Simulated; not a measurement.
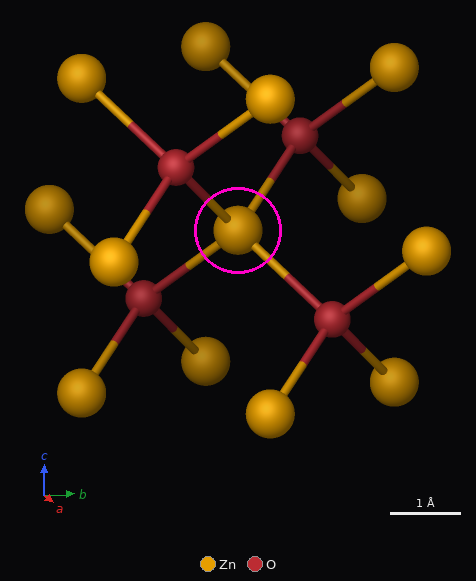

Perfect ZnO. Style: ball-and-stick. Shown: the atoms within 3.3 Å of one point, slightly off an axis.

The calculation used an electronic-structure code, DFT PBE, scalar-relativistic, plane waves, PAW. Set-up: plane-wave cutoff 420 eV; k-point mesh 2 × 2 × 2; occupations gaussian; smearing width 0.01 eV; collinear spin. The cell is small and the k-mesh coarse, so the numbers are rough. The axes drawn are those of the host's conventional cell.

A zinc atom is replaced by gallium at the ringed place, in charge state 0. The supercell has 32 sites, and the atoms are relaxed at the host's cell.

**Predict the relaxed surroundings of the defect.**

In the host the Zn atom has 4 O at 2.00 Å; the Ga atom ends with 4 O at 1.91 Å. Of the host's atoms, an oxygen atom moves furthest from its site, by 0.09 Å. Relaxing the atoms from the host's sites lowers the energy by 0.24 eV. At a tolerance of 0.02 Å the relaxed supercell has space group I-43m.

The relaxed defect, seen from the same direction:

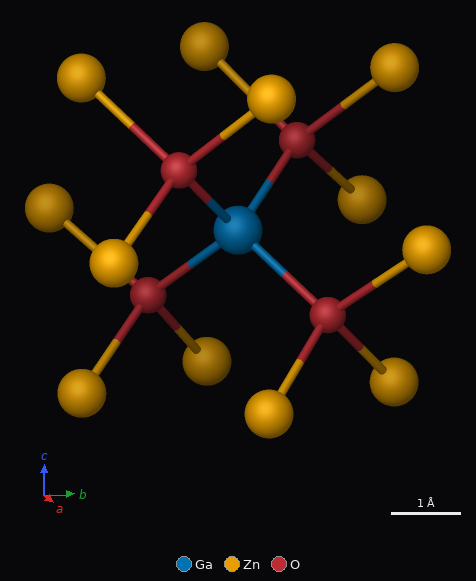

Wall-clock times with 32 atoms in the input, where recorded: PBE single point, 7 s; PBE relaxation, 63 s. They ran on 4 threads of Arm Neoverse V1. The times give a sense of scale, and aren't a controlled comparison. The machines were shared with other jobs. The program was a development build.
